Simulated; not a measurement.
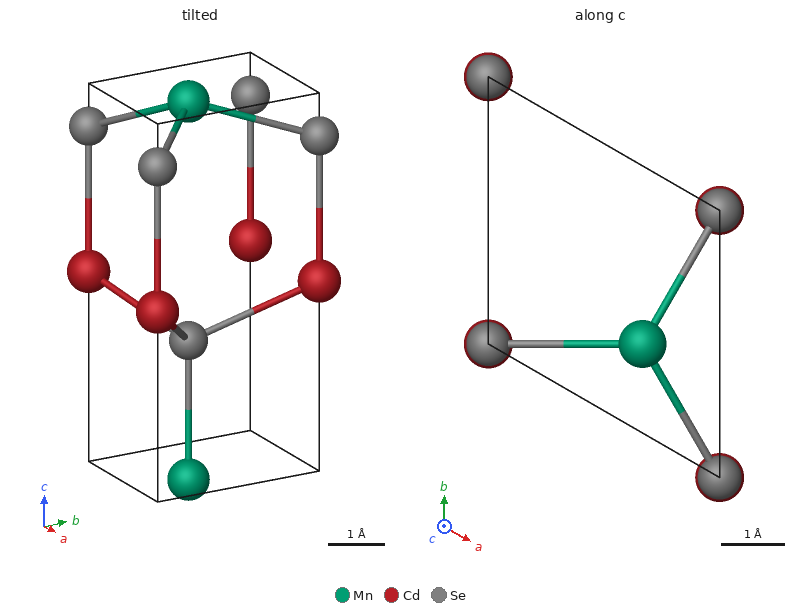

The structure above is drawn in ball-and-stick style and viewed slightly off an axis and along the c axis. The parallelepiped is the conventional unit cell.

> Formula?

MnCdSe2. The cell holds 1 Mn, 1 Cd, 2 Se, counting shared atoms by their share.

> Name the space group.

P3m1 (No. 156), with Mn on 1c, Cd on 1a, Se on 1a and Se on 1c.

> What kind of network do the bonds form?

The bonds build a three-dimensional framework.

Its origin is a structure listed in the Materials Project. Earlier steps of the study may have refined or changed the cell and positions. A calculation with the program used it as input.

Run time: the run behind this (4 atoms in its input, 2 SCF iterations) took 2.5 min of wall time on one thread (processor not recorded). The program was a development build.
